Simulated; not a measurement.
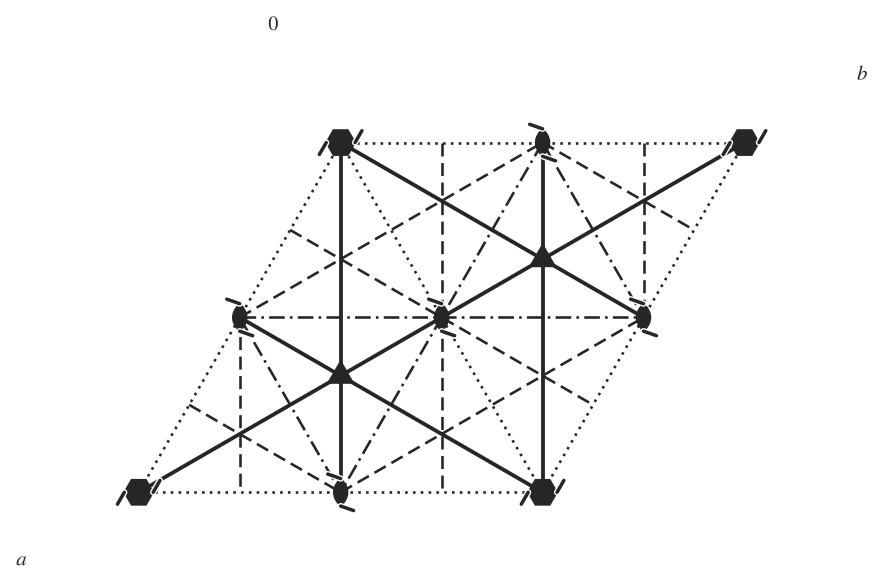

Symmetry elements of a space group, projected down c, computed from the operations of a computed or model structure of composition InP.

Graphical symbols as in the International Tables (origin upper left, heights as fractions; handed screw axes are marked by their printed symbols).

Give the Hermann–Mauguin symbol and number.

Answer. No. 186, P6_3mc; primitive hexagonal, point group 6mm, 12 general positions a cell.

List the elements shown.

Answer. 6₃ axes along c at (0, 0); 3 axes along c at (1/3, 2/3), (2/3, 1/3); 2₁ axes along c at (0, 1/2), (1/2, 0), (1/2, 1/2); mirror planes holding c and [1 2 0] or [2 1 0] or [−1 1 0]; in-plane glide planes holding c and [1 2 0] or [2 1 0] or [−1 1 0]; c glide planes normal to a*, at x = 0; n glide planes normal to a*, at x = 1/2; c glide planes normal to b*, at y = 0; n glide planes normal to b*, at y = 1/2; c glide planes holding c and [1 1 0]; diagonal glide planes holding c and [1 1 0]. Heights repeat every half period; positions are (a, b) fractions, modulo 1.

Write the general positions (in any order).

Answer. x, y, z; x−y, x, z+1/2; −y, x−y, z; −x, −y, z+1/2; −x+y, −x, z; y, −x+y, z+1/2; y, x, z+1/2; x, x−y, z; x−y, −y, z+1/2; −y, −x, z; −x, −x+y, z+1/2; −x+y, y, z

Timing: a run of the PBE relaxation behind this (4 atoms in its input) needed 14 s (wall time) on one thread of AMD EPYC 9R14 (Zen 4). Command: `dft run input.yaml --threads 1 --pin off --max-ram 2560MiB --backend cpu --events-out ev --progress --plain --runs-dir out`. The host was shared, so the time is rough. The program was a development build.
